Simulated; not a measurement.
System: wurtzite CdS, space group P6_3mc, 4 atoms in the cell. The cell is scaled at fixed shape and fractional positions. At 24.98 Å³/atom, a = 4.135 Å, c = 6.749 Å (hexagonal axes). Computed with an electronic-structure code: PBE, built-in PAW set, no spin polarisation, no spin-orbit coupling, 7×7×4 k mesh, 420 eV cutoff, Fermi-Dirac smearing of 0.01 eV.

At 2.5 GPa the lowest conduction level lies 1.23 eV (Γ) above the valence top at Γ.

**How does this level move from −0.8 GPa to 7.1 GPa?**

Γ rises by 0.27 eV. A straight line through the points has a slope of +34 at Γ (meV per GPa).

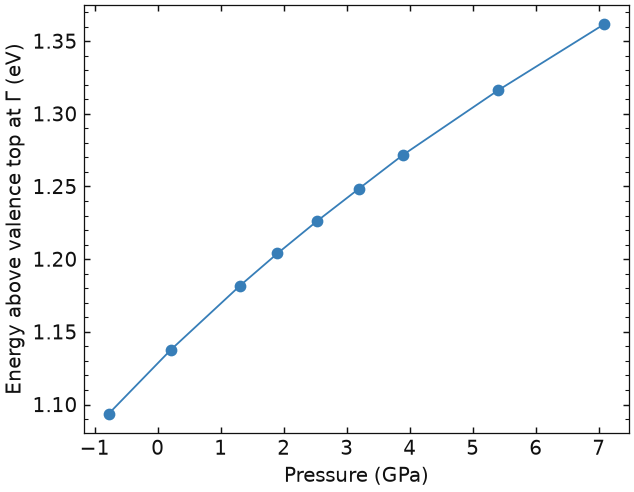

Lowest conduction level at Γ, counted from the valence-band top at Γ.

```
pressure  Γ (eV)  volume (Å³/atom)
−0.8 GPa    1.09             26.48
 0.2 GPa    1.14             25.98
 1.3 GPa    1.18             25.48
 1.9 GPa    1.20             25.23
 2.5 GPa    1.23             24.98
 3.2 GPa    1.25             24.73
 3.9 GPa    1.27             24.48
 5.4 GPa    1.32             23.98
 7.1 GPa    1.36             23.48
```

LDA, GGA and most meta-GGA functionals understate gaps.

Time and hardware: 9 timed runs behind this (inputs of 4 atoms) took 5.2 to 42 s of wall time each (median 6 s), on one thread of various Arm Neoverse and Intel Xeon processors. The hosts were shared, and the program was a development build.
